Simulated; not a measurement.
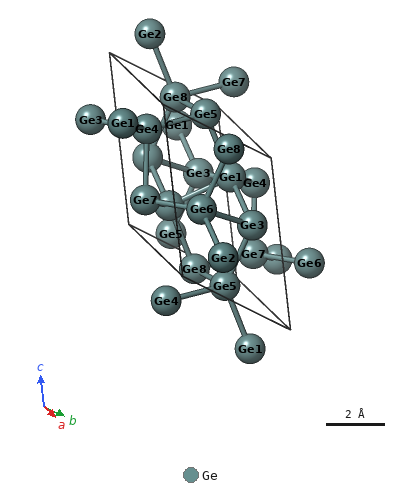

Fig. 1: The structure (ball-and-stick view of the cell of the calculation, seen slightly off an axis; bonded neighbours outside the cell are drawn too; atoms are numbered from 1 in the order of the input). Near neighbours in the crystal (not all of them lie inside the picture): Ge has 4 Ge at 2.38 to 2.48 Å.

## Mending a single-point calculation on Ge

System: Ge (8 atoms in the cell).
Method of run A: DFT, lda+u, plane waves, PAW, PAW set soft_1.

The structure derives from a Materials Project entry. Text and figures count atoms from 1; the logs count them from 0 in places.

### Input, run A
```yaml
crystal:
  lattice:
    - [4.9238848631, 2.8428062512, 1.8355333333]
    - [-4.9238848631, 2.8428062512, 1.8355333333]
    - [0.0, -5.6856125024, 1.8355333333]
  atoms:
    - { symbol: Ge, position: [0.7160166262, 0.7160166262, 0.7160166262] }
    - { symbol: Ge, position: [0.2839833738, 0.2839833738, 0.2839833738] }
    - { symbol: Ge, position: [0.0302911486, 0.7262027915, 0.5337905696] }
    - { symbol: Ge, position: [0.5337905696, 0.0302911486, 0.7262027915] }
    - { symbol: Ge, position: [0.7262027915, 0.5337905696, 0.0302911486] }
    - { symbol: Ge, position: [0.9697088514, 0.2737972085, 0.4662094304] }
    - { symbol: Ge, position: [0.4662094304, 0.9697088514, 0.2737972085] }
    - { symbol: Ge, position: [0.2737972085, 0.4662094304, 0.9697088514] }
basis:
  ecutwfc: 420
kpoints:
  mp_grid: { grid: [9, 9, 9] }
hamiltonian:
  xc: lda+u
  pseudopotentials: { kind: paw, paw: { folder: soft_1 } }
scf:
  occupations: { method: gaussian, width: 0.15 }
  max_iter: 80
output:
  forces: true
  eigenvalues: true
  stress: true
```

Launched with:
```bash
dft run input.yaml --threads 4 --pin off --max-ram 8192MiB --backend cpu --events-out ev --progress --plain --runs-dir out
```

Hardware: 4 threads of Arm Neoverse V2, 24 GiB of memory available, shared host.

### Output (run A)
```
Error: YAML parse error: error: line 20 column 7: hamiltonian.xc: unknown variant `lda+u`, expected one of `lda`, `lda-pw`, `pw92`, `pbe`, `pbesol`, `rpbe`, `revpbe`, `blyp`, `pbe0`, `revpbe0`, `b3lyp`, `b3lyp5`, `hse06`, `wpbeh`, `hiss`, `lc_wpbe`, `cam_b3lyp`, `hf`, `r2scan`, `r2scanh`, `r2scan0`, `r2scan50`
  --> <input>:20:7
   |
18 |   mp_grid: { grid: [9, 9, 9] }
19 | hamiltonian:
20 |   xc: lda+u
   |       ^ hamiltonian.xc: unknown variant `lda+u`, expected one of `lda`, `lda-pw`, `pw92`, `pbe`, `pbesol`, `rpbe`, `revpbe`, `blyp`, `pbe0`, `revpbe0`, `b3lyp`, `b3lyp5`, `hse06`, `wpbeh`, `hiss`, `lc_wpbe`, `cam_b3lyp`, `hf`, `r2scan`, `r2scanh`, `r2scan0`, `r2scan50`
21 |   pseudopotentials: { kind: paw, paw: { folder: soft_1 } }
22 | scf:
   |
```

What should be changed in this input?

Answer. A setting was made wrong on purpose: an unknown functional (`hamiltonian.xc`). The program refused the input: “YAML parse error: error: line 20 column 7: hamiltonian.xc: unknown variant `lda+u`, expected one of `lda`, `lda-pw`, `pw92`, `pbe`, `pbesol`, `rpbe`, `revpbe`, `blyp`, `pbe0`, `revpbe0`, `b3lyp`, `b3lyp5`, `hse06`, `wpbeh`, `hiss`, `lc_wpbe`, `cam_b3lyp`, `hf`, `r2scan`, `r2scanh`, `r2scan0`, `r2scan50` --> …”

A run of the same system that converges differs from this input as follows (lines with − go, lines with + come):
```diff
-  xc: lda+u
+  xc: pbesol
-  max_iter: 80
```

### Output, shortened to warnings, some set-up lines, iterations and results (run B)
```
Warning: [file] the record states the generating functional pbe (its physics header spells it `PBE`), which answers neither for hamiltonian.xc's functional nor for the pbesol family's — results may be inconsistent (PPs are generated against a specific XC)
Basis set: ecut = 420 eV, 2995 PW (Γ), exchange–correlation on 80×80×80 points (8 copies of the dense FFT grid, shifted against one another)
Symmetry: 6 space group operations
k-points: 125 of 729
Initial density: superposition of atomic densities (chi_scale 0.1, normalization cell)
[...]
SCF iter   1: F=—  HF=-34026.956900 eV  |F-HF|=—  |Δ(HF+E_count)|=         —  Δρ=3.57e-2  dr2=1.46e0  ethr=3.10e-3  ⟨swp⟩=6.1  Hψ=30597  notcnv=0  defer=2
SCF iter   2: F=—  HF=-34026.874950 eV  |F-HF|=—  |Δ(HF+E_count)|=   8.19e-2  Δρ=2.28e-2  dr2=6.55e-1  ethr=1.30e-3  ⟨swp⟩=2.0  Hψ=10576  notcnv=0  defer=531
SCF iter   3: F=—  HF=-34026.772518 eV  |F-HF|=—  |Δ(HF+E_count)|=   1.02e-1  Δρ=3.00e-3  dr2=1.91e-2  ethr=5.85e-4  ⟨swp⟩=2.0  Hψ=10305  notcnv=0  defer=531
SCF iter   4: F=—  HF=-34026.764737 eV  |F-HF|=—  |Δ(HF+E_count)|=   7.78e-3  Δρ=1.90e-3  dr2=7.17e-3  ethr=1.70e-5  ⟨swp⟩=2.0  Hψ=13881  notcnv=0  defer=531
SCF iter   5: F=—  HF=-34026.764202 eV  |F-HF|=—  |Δ(HF+E_count)|=   5.35e-4  Δρ=5.44e-4  dr2=6.74e-4  ethr=6.40e-6  ⟨swp⟩=2.0  Hψ=14910  notcnv=0  defer=531
SCF iter   6: F=—  HF=-34026.764213 eV  |F-HF|=—  |Δ(HF+E_count)|=   1.06e-5  Δρ=1.30e-4  dr2=4.34e-5  ethr=6.02e-7  ⟨swp⟩=3.0  Hψ=15057  notcnv=0  defer=531
SCF iter   7: F=—  HF=-34026.764218 eV  |F-HF|=—  |Δ(HF+E_count)|=   5.23e-6  Δρ=3.77e-5  dr2=2.59e-6  ethr=3.88e-8  ⟨swp⟩=2.0  Hψ=15403  notcnv=0  defer=581
SCF iter   8: F=—  HF=-34026.764217 eV  |F-HF|=—  |Δ(HF+E_count)|=   9.47e-7  Δρ=2.17e-5  dr2=1.08e-6  ethr=2.31e-9  ⟨swp⟩=2.0  Hψ=14920  notcnv=0  defer=581
SCF iter   9: F=—  HF=-34026.764217 eV  |F-HF|=—  |Δ(HF+E_count)|=   4.22e-7  Δρ=8.80e-6  dr2=2.63e-7  ethr=9.62e-10  ⟨swp⟩=2.0  Hψ=14706  notcnv=0  defer=581
SCF iter  10: F=-34026.764217 eV  HF=-34026.764217 eV  |F-HF|=1.38e-8  |Δ(HF+E_count)|=   4.64e-8  Δρ=2.88e-6  dr2=2.24e-8  ethr=8.93e-11  ⟨swp⟩=9.7  Hψ=33603  notcnv=0
SCF 1 converged in 10 iterations: F = -34026.764217 eV  dr2 = 2.24e-8
SCF converged after 10 iterations
Free energy (F): -34026.764217 eV
Harris-Foulkes:  -34026.764217 eV  (|F-HF|=1.38e-8)
Internal energy: -34026.753013 eV  (E = F + TS)
E sigma→0 (E₀):  -34026.758615 eV
Entropy (-TS):   -0.011203 eV (-1.400 meV/atom)
Fermi energy:    10.405239 eV
--- Per-component energies (eV) ---
  E_band       = -984.871574
  E_kinetic    = 749.688534
  E_local      = -16409.835822  (includes V_loc(G=0)·N_el)
  E_nonlocal   = 1753.073579
  E_hartree    = 7887.924306
  E_xc         = -573.632433
  E_vxc        = -527.511463  (∫ρ·V_xc dr)
  E_paw        = -15775.205086  (= ΣΔE_a)
  E_vpaw       = -2326.136969  (= ΣTr[D̂ρ^β])
  E_aug_tail   = 0.000153  (compensation charges beyond the density's cutoff)
  E_ewald      = -11666.109746
  E_core_change = 7.343502  (= ΣΔE_core)
  E_smearing   = -0.011203  (= −TS)
  E_closure    = 0.000000  (closes the sum)
  Σ components = -34026.764217   (vs F -34026.764217, Δ=0.00e0)
--- Forces (eV/Å), atoms counted from 1 ---
  atom   1  Ge    -0.00000000    -0.00000000     0.96884280
  atom   2  Ge     0.00000000     0.00000000    -0.96884280
  atom   3  Ge    -0.13958644    -0.43358433     0.10841760
  atom   4  Ge     0.44528827     0.09590676     0.10841760
  atom   5  Ge    -0.30570183     0.33767757     0.10841760
  atom   6  Ge     0.13958644     0.43358433    -0.10841760
  atom   7  Ge    -0.44528827    -0.09590676    -0.10841760
  atom   8  Ge     0.30570183    -0.33767757    -0.10841760
  max |Σ_I F_I| component: 1.25e-16 eV/Å
--- Stress (GPa, compression-positive) ---
        2.277505      -0.000000      -0.000000
        0.000000       2.277505       0.000000
       -0.000000      -0.000000      12.475628
  P = ⅓ Tr σ = 5.6769 GPa (56.769 kbar)
```

### The two runs side by side

```tsv
quantity	run A	run B
outcome	refused	converged
free energy per atom (eV)	–	−4253.3455
gap on the mesh (eV)	–	0.00
pressure (GPa)	–	5.68
volume per atom (Å³)	–	19.27
largest force (eV/Å)	–	0.969
SCF iterations	–	10
irreducible k-points	–	125
plane waves at Γ	–	2995
```

Notes on run B: Warnings of the run: the PAW datasets were made with another functional.
